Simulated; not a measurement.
A periodic structure is given below.

```yaml
crystal:
  lattice:
    - [3.94834, 0.00000, 0.00000]
    - [0.00000, 3.94834, 0.00000]
    - [0.00000, 0.00000, 13.34503]
  atoms:
    - { symbol: Ti, position: [0.00000, 0.00000, 0.22188] }
    - { symbol: Ti, position: [0.00000, 0.00000, 0.51775] }
    - { symbol: Ti, position: [0.00000, 0.00000, 0.81362] }
    - { symbol: Al, position: [0.50000, 0.00000, 0.07395] }
    - { symbol: Al, position: [0.50000, 0.00000, 0.36982] }
    - { symbol: Al, position: [0.50000, 0.00000, 0.66568] }
    - { symbol: Al, position: [0.00000, 0.50000, 0.07395] }
    - { symbol: Al, position: [0.00000, 0.50000, 0.36982] }
    - { symbol: Al, position: [0.00000, 0.50000, 0.66568] }
    - { symbol: Al, position: [0.50000, 0.50000, 0.81362] }
    - { symbol: Al, position: [0.50000, 0.50000, 0.22188] }
    - { symbol: Al, position: [0.50000, 0.50000, 0.51775] }
```

**Before looking at a picture, describe the arrangement of atoms.**

The material is TiAl3. Its lattice is primitive tetragonal, its space group P4mm (No. 99). In the cell are 3 Ti, 9 Al, which makes 3 formula units. Ti takes three kinds of site: 1a with twelve Al in a cuboctahedral arrangement at 2.79 Å; 1a with twelve Al in a cuboctahedral arrangement at 2.79 Å; 1a with eight Al at 2.79 Å. With all contacts inside bonding distance counted, the coordination numbers are Al 8 to 12 (mean 10.7). The contacts within bonding distance build TiAl3 layers parallel to (001).

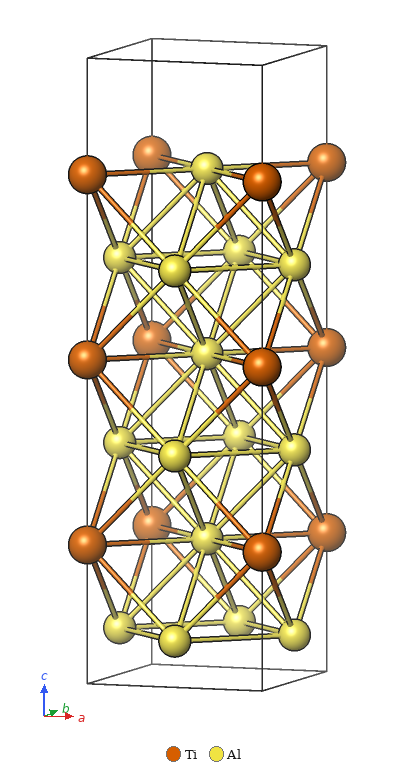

We look at a ball-and-stick model of the crystal slightly off an axis. The parallelepiped is the conventional unit cell.

Origin of the cell: a structure listed in the Materials Project. The crystal was then opened or pressed together across a cut. The program was used for an electronic-structure calculation on it.

At this level of theory the run's own cell isn't at rest (forces up to 0.9 eV/Å), so its distances can differ from those at equilibrium, the more so the softer the solid.

A run of the PBEsol single point behind this (12 atoms in its input) took 36 s of wall time on 2 threads of Arm Neoverse V2, with a peak memory of 0.79 GiB. Launch command: `dft run input.yaml --threads 2 --pin off --max-ram 5120MiB --backend cpu --events-out ev --progress --plain --runs-dir out`. The host was shared with other jobs. The program was a development build.
